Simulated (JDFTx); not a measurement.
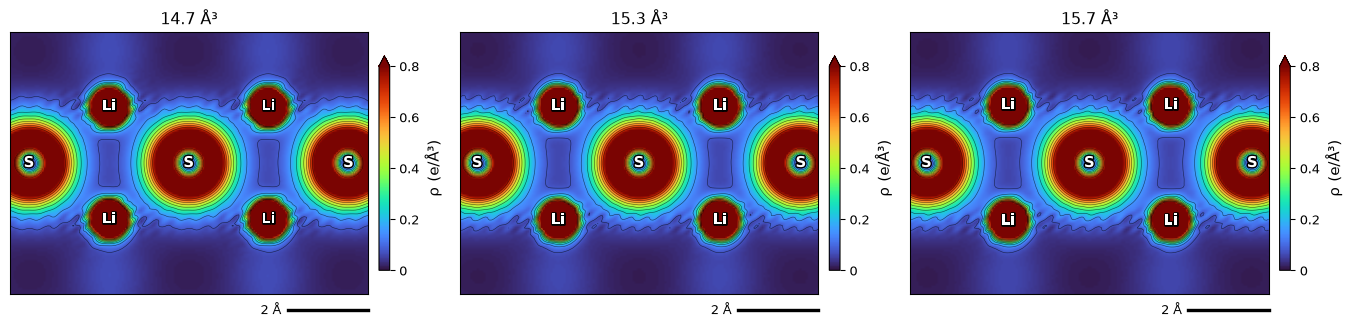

Li2S. The valence electron density of cells scaled evenly to different volumes (given per atom above each panel), on the (011̄) plane of each (indices in the axes of the cell below), at one length scale and on one colour scale.

All numbers below come from JDFTx 1.7.0 (patched build), Kohn-Sham DFT of a periodic cell, PBE, PseudoDojo-SR-PBE-0.5-standard.

Core electrons are replaced by pseudopotentials, and the valence fields are smoothed inside the atomic spheres.

The largest cell:

```cif
data_structure
_symmetry_space_group_name_H-M 'P 1'
_symmetry_Int_Tables_number 1
_cell_length_a 4.1016
_cell_length_b 4.1016
_cell_length_c 4.1016
_cell_angle_alpha 60.000
_cell_angle_beta 60.000
_cell_angle_gamma 60.000
_cell_volume 48.79
loop_
_atom_site_label
_atom_site_type_symbol
_atom_site_fract_x
_atom_site_fract_y
_atom_site_fract_z
_atom_site_occupancy
S1 S 0.00000 0.00000 0.00000 1
Li1 Li 0.75000 0.75000 0.75000 1
Li2 Li 0.25000 0.25000 0.25000 1
```

| volume (Å³/atom) | Li–S contact in the plane (Å) | ρ at its midpoint (e/Å³) | pressure (GPa) | gap on the mesh (eV) | 
| --- | --- | --- | --- | --- |
| 14.73 | 2.430 | 0.310 | 2.2 | 3.36 | 
| 15.04 | 2.447 | ? | ? | ? | 
| 15.34 | 2.463 | 0.293 | 0.4 | 3.39 | 
| 15.65 | 2.480 | 0.285 | −0.4 | 3.40 | 
| 16.26 | 2.512 | 0.271 | −1.8 | 3.42 | 

> What values belong in the row with question marks?

Over the known rows ln ρ falls by 1.64 per Å of Li–S distance (a least-squares line), which gives 0.301 e/Å³ at 2.447 Å; the calculation gives 0.302 e/Å³. For the pressure, a straight line in volume between the neighbouring rows gives 1.3 GPa; the calculation gives 1.2. For the gap on the mesh, a straight line in volume between the neighbouring rows gives 3.38 eV; the calculation gives 3.38.

Run times: 5 timed runs behind this (PBE equation of state; inputs of 3 atoms) needed 65 to 66 s of wall time each (median 65 s), on one thread of Arm Neoverse V2. Launch command: `jdftx -c 1 -i Li2S.in -o Li2S.out`. The hosts were shared with other jobs, which can slow a run.
